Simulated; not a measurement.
Single-point calculation of Ir

System: Ir (6 atoms in the cell).
Method: DFT, PBEsol, plane waves, PAW, spin-polarised.

The structure derives from an entry of the Crystallography Open Database. Some settings of this run were made unusual or wrong on purpose.

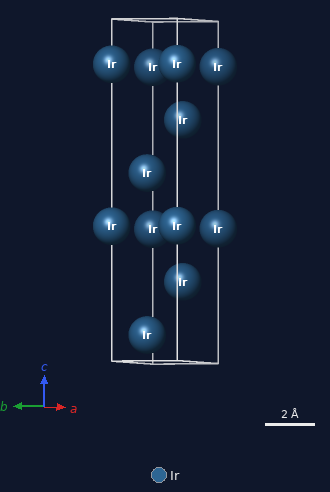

The structure (spheres-only view of the cell of the calculation, set on other vectors, seen at an oblique angle).

### Input
```yaml
crystal:
  lattice:
    - [1.9197, -1.9197, 0.0]
    - [1.9197, 0.0, -1.9197]
    - [8.1118127019, 8.1118127019, 8.1118127019]
  atoms:
    - { symbol: Ir, position: [0.6666666667, 0.6666666667, 0.0788691805] }
    - { symbol: Ir, position: [0.0, 0.0, 0.8677187552] }
    - { symbol: Ir, position: [0.3333333333, 0.3333333333, 0.2366390954] }
    - { symbol: Ir, position: [0.6666666667, 0.6666666667, 0.5521789253] }
    - { symbol: Ir, position: [0.0, 0.0, 0.3944090104] }
    - { symbol: Ir, position: [0.3333333333, 0.3333333333, 0.7099488402] }
basis:
  ecutwfc: 420
kpoints:
  mp_grid: { grid: [20, 20, 4] }
hamiltonian:
  xc: pbesol
scf:
  occupations: { method: gaussian, width: 0.15 }
  max_iter: 50
output:
  forces: true
  eigenvalues: true
  stress: true
magnetization:
  spin_polarized: true
  initial_magnetization: 40
```

Launched with:
```bash
dft run input.yaml --threads 2 --pin off --max-ram 5120MiB --backend cpu --events-out ev --progress --plain --runs-dir out
```

### Log
```
Warning: where an SCF of this run starts from atoms to list the orders of its open shells, Ir (sites 0, 1, 2, 3, 4, 5, from 0) starts with 3.00 μB on its 5d shell, in the place of the 6.67 μB that the deck gives it: its open shells can hold no more by Hund's first rule. To start from spheres of the given moment, type scf.initial_density.shell_occupations: []
Engine: dft, x86_64-unknown-linux-gnu
Pseudopotentials: kind: paw
Pseudopotential: Ir, paw, valence charge 17, recommended cutoff 420 eV (normal), Ir.paw
Functional definition: PBEsol
  exchange = pbesol_x
  correlation = pbesol_c
Crystal: 6 atoms, lattice volume = 89.682 Å³
Basis set: ecut = 420 eV, 1793 PW (Γ), exchange–correlation on 40×40×192 points (8 copies of the dense FFT grid, shifted against one another)
Bands: 86, of which v1, the nominal top of the filled ones, is band 51 counted from 1 (50 counted from 0)
Symmetry: 12 space group operations
Space group: P-3m1 (ITA 164), of the structure as read, at distance tolerance 4.5e-5 Å
Magnetic group: BNS 164.85 (UNI 1315), of the structure as read, at distance tolerance 4.5e-5 Å
k-points: 165 of 1600
Non-local potential: Ir, projectors of the file, l = 0: 3, l = 1: 2, l = 2: 2, l = 3: 1
PAW form: soft (Blöchl's): semilocal exchange-correlation on the pseudo side does not see the compensation charge
PAW frozen core: Ir, regenerated for the run's functional, and the local potential with it (the file was generated under x = pbe(κ = 0.804, μ = 0.2195149727645171), c = pbe(β = 0.06672455060314922))
PAW one-centre angular grid: Ir, 590 points (default); XC on 64 Gauss nodes
Initial density: superposition of atomic densities (chi_scale 0.1, normalization cell)
Starting moments: Σ|m| = 40 μB on 6 of 6 sites
Initial wavefunctions: pseudopotential atomic-orbital guess
Functional: x = pbesol(κ = 0.804, μ = 0.12345679012345678), c = pbesol(β = 0.046)
SCF iter   1: F=—  HF=-70615.366642 eV  |F-HF|=—  |Δ(HF+E_count)|=         —  Δρ=1.61e-1 (↑1.33e-1 ↓1.61e-1)  dr2=6.40e0  dr2_m=1.64e1  M=40.000 μB ∫|m|=40.000 μB  β_m=0.30  ethr=3.10e-3  ⟨swp⟩=8.1  Hψ=119476  notcnv=0  defer=253
Mixer restart at iter 1: flushing history
preconditioner: auto → Kerker (q_TF=auto, 2.787 Å⁻¹)  [metal: Δε(μ)=0.005 eV  Ē_g=13.860 eV  σ=0.150 eV  W_gap=0.02  n_scr=30 (ndim 8)  ℏωp=28.8 eV  f_vac=0.000  D(μ)=5.33/eV (n_scr^D=68)]
spin=Collinear: Kerker preconditioning applied to the charge; magnetization (m = ρ↑ − ρ↓) channel mixes plain (no charge-response kernel on spin).
SCF iter   2: F=—  HF=-70792.800969 eV  |F-HF|=—  |Δ(HF+E_count)|=         —  Δρ=1.80e-1 (↑1.80e-1 ↓1.57e-1)  dr2=1.52e0  dr2_m=2.31e1  M=2.552 μB ∫|m|=2.552 μB  β_m=0.30  ethr=3.10e-3  ⟨swp⟩=1.5  Hψ=39648  notcnv=0  defer=2070
Mixer restart at iter 2: flushing history
SCF iter   3: F=—  HF=-70792.393407 eV  |F-HF|=—  |Δ(HF+E_count)|=   4.08e-1  Δρ=1.28e-1 (↑1.28e-1 ↓1.15e-1)  dr2=6.68e-1  dr2_m=1.20e1  M=1.970 μB ∫|m|=1.970 μB  β_m=0.65  ethr=1.49e-3  ⟨swp⟩=1.5  Hψ=29106  notcnv=0  defer=3043
SCF iter   4: F=—  HF=-70793.135864 eV  |F-HF|=—  |Δ(HF+E_count)|=   7.42e-1  Δρ=9.16e-3 (↑6.10e-3 ↓9.16e-3)  dr2=1.68e-1  dr2_m=2.94e-2  M=0.161 μB ∫|m|=0.175 μB  β_m=0.82  ethr=6.55e-4  ⟨swp⟩=2.0  Hψ=49551  notcnv=0  defer=3081
SCF iter   5: F=—  HF=-70793.131006 eV  |F-HF|=—  |Δ(HF+E_count)|=   4.86e-3  Δρ=2.51e-3 (↑2.07e-3 ↓2.51e-3)  dr2=5.17e-2  dr2_m=2.38e-3  M=0.044 μB ∫|m|=0.056 μB  β_m=0.91  ethr=1.65e-4  ⟨swp⟩=2.0  Hψ=41060  notcnv=0  defer=3075
SCF iter   6: F=—  HF=-70793.127030 eV  |F-HF|=—  |Δ(HF+E_count)|=   3.98e-3  Δρ=1.05e-3 (↑6.47e-4 ↓1.05e-3)  dr2=7.66e-3  dr2_m=3.30e-4  M=0.015 μB ∫|m|=0.020 μB  β_m=0.95  ethr=5.07e-5  ⟨swp⟩=1.0  Hψ=29238  notcnv=0  defer=3075
SCF iter   7: F=—  HF=-70793.126276 eV  |F-HF|=—  |Δ(HF+E_count)|=   7.54e-4  Δρ=2.60e-4 (↑2.00e-4 ↓2.60e-4)  dr2=3.99e-4  dr2_m=2.68e-6  M=0.002 μB ∫|m|=0.003 μB  β_m=0.98  ethr=7.51e-6  ⟨swp⟩=1.0  Hψ=28627  notcnv=0  defer=3075
SCF iter   8: F=—  HF=-70793.126233 eV  |F-HF|=—  |Δ(HF+E_count)|=   4.26e-5  Δρ=8.44e-5 (↑8.44e-5 ↓8.24e-5)  dr2=8.12e-5  dr2_m=4.66e-7  M=0.001 μB ∫|m|=0.001 μB  β_m=0.99  ethr=3.91e-7  ⟨swp⟩=1.3  Hψ=28858  notcnv=0  defer=3075
SCF iter   9: F=—  HF=-70793.126229 eV  |F-HF|=—  |Δ(HF+E_count)|=   3.69e-6  Δρ=3.98e-5 (↑3.97e-5 ↓3.98e-5)  dr2=6.39e-5  dr2_m=1.26e-9  M=-0.000 μB ∫|m|=0.000 μB  β_m=0.99  ethr=7.96e-8  ⟨swp⟩=1.0  Hψ=28419  notcnv=0  defer=3075
SCF iter  10: F=—  HF=-70793.126229 eV  |F-HF|=—  |Δ(HF+E_count)|=   2.55e-8  Δρ=1.00e-5 (↑7.80e-6 ↓1.00e-5)  dr2=3.11e-6  dr2_m=4.85e-9  M=-0.000 μB ∫|m|=0.000 μB  β_m=1.00  ethr=6.26e-8  ⟨swp⟩=1.0  Hψ=28380  notcnv=0  defer=3075
SCF iter  11: F=—  HF=-70793.126229 eV  |F-HF|=—  |Δ(HF+E_count)|=   1.26e-8  Δρ=2.68e-6 (↑2.68e-6 ↓1.95e-6)  dr2=2.19e-8  dr2_m=7.59e-10  M=-0.000 μB ∫|m|=0.000 μB  β_m=1.00  ethr=3.05e-9  ⟨swp⟩=1.0  Hψ=28393  notcnv=0  defer=3075
SCF iter  12: F=—  HF=-70793.126229 eV  |F-HF|=—  |Δ(HF+E_count)|=   8.95e-9  Δρ=8.31e-7 (↑8.31e-7 ↓7.18e-7)  dr2=5.53e-9  dr2_m=4.44e-11  M=-0.000 μB ∫|m|=0.000 μB  β_m=1.00  ethr=2.15e-11  ⟨swp⟩=2.8  Hψ=42276  notcnv=0  defer=3075
SCF iter  13: F=-70793.126229 eV  HF=-70793.126229 eV  |F-HF|=1.21e-8  |Δ(HF+E_count)|=  2.76e-10  Δρ=6.90e-7 (↑6.29e-7 ↓6.90e-7)  dr2=1.23e-8  dr2_m=2.93e-12  M=-0.000 μB ∫|m|=0.000 μB  ethr=5.42e-12  ⟨swp⟩=7.8  Hψ=98275  notcnv=0
SCF 1 converged in 13 iterations: F = -70793.126229 eV  dr2 = 1.23e-8
  greatest PAW one-centre occupation: 1.000 electrons in one spin orbital (limit 2), on the Ir atom at site 4 (counted from 0), in its partial waves of l = 0
```

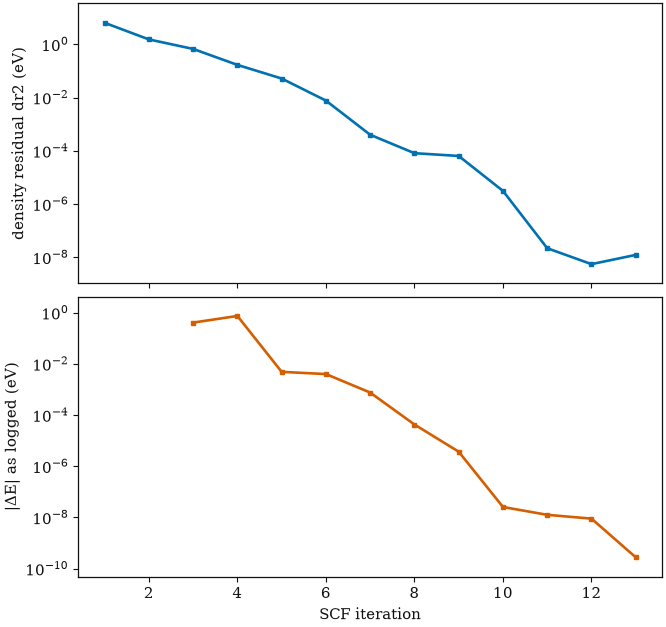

Convergence of the self-consistent field: density residual dr2 and size of the energy change against the SCF iteration. The residual comes down, with one marked jump up, by a factor of about 2, at step 13.

```
WARN: the starting moments were not kept: the SCF closed with an absolute magnetisation of 5.3e-6 μB, where they sum to 40 μB in size (6 sites). That is at most 0.1 of that sum. Measured as dr2_m measures the in/out step, that magnetisation stands 3.6e-12 eV from none, at or under the dr2_threshold of 1.0e-7 eV: it is no larger than a step whose dr2_m would equal this threshold. The system may hold no moment; this SCF shows only that its start led to no more than that. To try another start: raise the starting moments (crystal.atoms[].spin, magnetization.per_species, magnetization.initial_magnetization, or on a non-collinear deck that types none of these the spinor_matrix: blocks that start its atoms; where the total moment is fixed, keep their sum and leave initial_magnetization as it is; typed ones take the place of any that the run laid by itself, positive ones on a crystal's lanthanoids without a Hubbard term where scf.initial_density.shell_occupations: [] is typed) or, if the notice of its spin-set hold's release reads "site moments contracting" or "site moments show no strong build", lengthen the hold (scf.mixing.spin_hold: { on: { confirm: 4 } }). Each may lead to a state that holds a moment. A second SCF, from the converged charge density, with the starting moments and any scf.initial_density.shell_occupations laid on it anew, would have followed, and was not run: the deck does not ask for one (magnetization.retry_lost_moments is false, the default). To let it run, set magnetization.retry_lost_moments: true and run the deck again, where that key's refused combinations let it; where memory then withholds it, that run's warning says so.
SCF converged after 13 iterations
Magnetization: -0.0000 μB (51.0000 up, 51.0000 down)
Absolute magnetization: 0.0000 μB (∫|ρ↑−ρ↓|, with the PAW one-centre terms)
Spin contamination: 0.0000 ħ² per cell (⟨S²⟩ above its minimum at these occupations)
Per-site moments (μB) at R_I (Å): [(-1.7157892890878083e-6, 1.1198821324711477), (-1.7157892889228736e-6, 1.1198821324711477), (-4.3322885380474524e-7, 1.1198821324711477), (2.587331258354012e-7, 1.1198821322748473), (2.5873312570861156e-7, 1.1198821322748473), (-4.332288536673618e-7, 1.1198821324711477)]
Free energy (F): -70793.126229 eV
Harris-Foulkes:  -70793.126229 eV  (|F-HF|=1.21e-8)
Internal energy: -70793.054610 eV  (E = F + TS)
E sigma→0 (E₀):  -70793.090420 eV
Entropy (-TS):   -0.071619 eV (-11.937 meV/atom)
Fermi energy:    23.904851 eV
--- Per-component energies (eV) ---
  E_band       = -671.390459
  E_kinetic    = 3731.770735
  E_local      = -7722.857423  (includes V_loc(G=0)·N_el)
  E_nonlocal   = 455.146187
  E_hartree    = 3032.306295
  E_xc         = -1595.588788
  E_vxc        = -1793.651153  (∫ρ·V_xc dr)
  E_paw        = -54531.825290  (= ΣΔE_a)
  E_vpaw       = -1406.408986  (= ΣTr[D̂ρ^β])
  E_aug_tail   = 0.000317  (compensation charges beyond the density's cutoff)
  E_ewald      = -14163.598353
  E_core_change = 1.591709  (= ΣΔE_core)
  E_smearing   = -0.071619  (= −TS)
  E_closure    = 0.000000  (closes the sum)
  Σ components = -70793.126229   (vs F -70793.126229, Δ=0.00e0)
--- Forces (eV/Å), atoms counted from 1 ---
  atom   1  Ir    -0.46454289    -0.46454289    -0.46454289
  atom   2  Ir     0.46454289     0.46454289     0.46454289
  atom   3  Ir    -0.32556675    -0.32556675    -0.32556675
  atom   4  Ir     0.06910172     0.06910172     0.06910172
  atom   5  Ir    -0.06910172    -0.06910172    -0.06910172
  atom   6  Ir     0.32556675     0.32556675     0.32556675
  max |Σ_I F_I| component: 5.55e-17 eV/Å
--- Stress (GPa, compression-positive) ---
      -10.260001      -2.627054      -2.627054
       -2.627054     -10.260001      -2.627054
       -2.627054      -2.627054     -10.260001
  P = ⅓ Tr σ = -10.2600 GPa (-102.600 kbar)
--- Band table (eV; the first three rows and the last of 330) ---
  k-point 0 ↑: bands = ["-69.0146", "-69.0135", "-68.9342", "-68.9022", "-68.5434", "-68.5422", "-26.1719", "-26.0430", "-25.7992", "-25.5482", "-25.5482", "-25.5428", "-25.5428", "-25.5345", "-25.4732", "-25.4732", "-25.4227", "-25.4227", "-25.2770", "-25.2349", "-25.0961", "-25.0961", "-25.0938", "-25.0938", "13.0007", "13.8793", "14.6231", "15.7006", "15.8753", "16.0963", "19.5404", "19.6851", "19.9763", "20.0113", "20.0113", "20.1294", "20.1294", "20.2591", "20.2591", "20.3727", "20.3727", "20.4620", "20.6175", "20.7971", "20.7971", "20.8660", "20.8660", "22.6845", "22.6845", "22.6935", "22.6935", "22.9617", "23.0043", "23.0043", "23.6969", "23.6969", "24.1854", "24.1854", "24.7515", "24.7515", "28.3774", "33.1806", "34.7561", "37.4494", "37.6350", "38.0110", "38.6375", "39.0187", "39.1265", "39.5813", "40.1460", "42.3965", "43.3241", "43.3241", "43.3770", "43.3770", "44.8491", "44.8491", "45.1780", "45.5296", "45.5296", "45.6904", "45.6904", "46.2981", "46.2981", "48.5958"]
  k-point 1 ↑: bands = ["-69.0145", "-69.0135", "-68.9342", "-68.9022", "-68.5434", "-68.5422", "-26.1715", "-26.0440", "-25.7976", "-25.5482", "-25.5482", "-25.5428", "-25.5428", "-25.5364", "-25.4732", "-25.4732", "-25.4227", "-25.4227", "-25.2732", "-25.2378", "-25.0961", "-25.0961", "-25.0938", "-25.0938", "13.0254", "13.7726", "14.7848", "15.6084", "15.8689", "16.1133", "19.5483", "19.7068", "19.9221", "20.0129", "20.0129", "20.0946", "20.1314", "20.1314", "20.2554", "20.2554", "20.3701", "20.3701", "20.8047", "20.8047", "20.8606", "20.8606", "21.2309", "22.6797", "22.6877", "22.6877", "22.7014", "22.7014", "23.0101", "23.0101", "23.6273", "23.6273", "24.2749", "24.2749", "24.7151", "24.7151", "28.5565", "32.7137", "35.3094", "37.3573", "37.4967", "37.9241", "38.7269", "38.8131", "39.0799", "39.7651", "40.5023", "42.1161", "43.3918", "43.3918", "43.5010", "43.5010", "44.4880", "44.4880", "44.9580", "44.9580", "45.0513", "46.1426", "46.1426", "47.1206", "47.1206", "47.8645"]
  k-point 2 ↑: bands = ["-69.0145", "-69.0135", "-68.9342", "-68.9022", "-68.5434", "-68.5422", "-26.1710", "-26.0451", "-25.7960", "-25.5482", "-25.5482", "-25.5428", "-25.5428", "-25.5383", "-25.4732", "-25.4732", "-25.4227", "-25.4227", "-25.2687", "-25.2413", "-25.0961", "-25.0961", "-25.0938", "-25.0938", "13.0543", "13.6808", "14.9621", "15.4823", "15.8659", "16.1263", "19.5757", "19.7252", "19.7918", "20.0145", "20.0145", "20.0183", "20.1335", "20.1335", "20.2520", "20.2520", "20.3672", "20.3672", "20.8146", "20.8146", "20.8527", "20.8527", "21.9608", "22.0534", "22.6908", "22.6908", "22.7096", "22.7096", "23.0175", "23.0175", "23.5676", "23.5676", "24.3664", "24.3664", "24.6652", "24.6652", "28.7477", "32.3455", "35.8781", "36.9366", "37.5378", "37.9783", "38.5230", "38.6558", "39.3112", "39.8586", "40.9042", "41.7377", "43.4846", "43.4846", "43.6929", "43.6929", "44.2289", "44.2289", "44.5033", "44.5033", "44.9182", "46.8397", "46.8397", "47.2793", "47.2793", "47.4854"]
  k-point 164 ↓: bands = ["-68.9613", "-68.9613", "-68.8729", "-68.8710", "-68.4944", "-68.4943", "-26.0562", "-26.0276", "-26.0109", "-26.0096", "-25.9602", "-25.9450", "-25.8894", "-25.8641", "-25.7769", "-25.7301", "-25.6339", "-25.6169", "-25.5205", "-25.5193", "-25.4603", "-25.4565", "-25.2198", "-25.2176", "17.4605", "17.6496", "17.7396", "17.9281", "18.1215", "18.2387", "18.4420", "18.5536", "18.6168", "18.8511", "18.9037", "19.6536", "19.7748", "19.9665", "20.1247", "20.1823", "20.6542", "20.6833", "21.3748", "21.9277", "22.0658", "22.2833", "22.4353", "22.5105", "23.9526", "24.0118", "24.1559", "24.2657", "24.4673", "24.4900", "29.0309", "29.0816", "29.3415", "29.3747", "29.8059", "30.0614", "31.4636", "31.5892", "31.7686", "31.9395", "33.0056", "33.0305", "34.8863", "35.0480", "35.4185", "35.8705", "36.5311", "36.6354", "38.3596", "38.7904", "39.4477", "39.8099", "39.9273", "40.3286", "42.3655", "43.1437", "43.2916", "44.0804", "44.1336", "44.4586", "47.2338", "47.3158"]
```

### Outcome

```json
{"quantity": "outcome", "value": "converged"}
{"quantity": "space group (tolerance 0.01 Å)", "value": "P-3m1 (164)"}
{"quantity": "electrons treated", "value": "102"}
{"quantity": "free energy", "value": "−70793.1262 eV"}
{"quantity": "Fermi energy", "value": "23.905 eV"}
{"quantity": "gap on the k-point mesh", "value": "none (metallic)"}
{"quantity": "net moment of the cell", "value": "0.00 μB"}
{"quantity": "integrated absolute moment", "value": "0.00 μB"}
{"quantity": "pressure", "value": "−10.26 GPa"}
{"quantity": "largest force (length of the vector)", "value": "0.805 eV/Å"}
{"quantity": "hardware", "value": "2 threads of AMD EPYC (Zen 3), 32 GiB of memory available, shared host"}
{"quantity": "wall time", "value": "96 s (CPU time 3.1 min)"}
{"quantity": "peak memory", "value": "1.7 GiB"}
```

### Remarks

A setting was made wrong on purpose: a spin that needn't suit the system (`magnetization`). It hardly changed the energy here: the run converged to that of the sound run within 1 meV per atom. The program warns: starting moments were lost or changed.
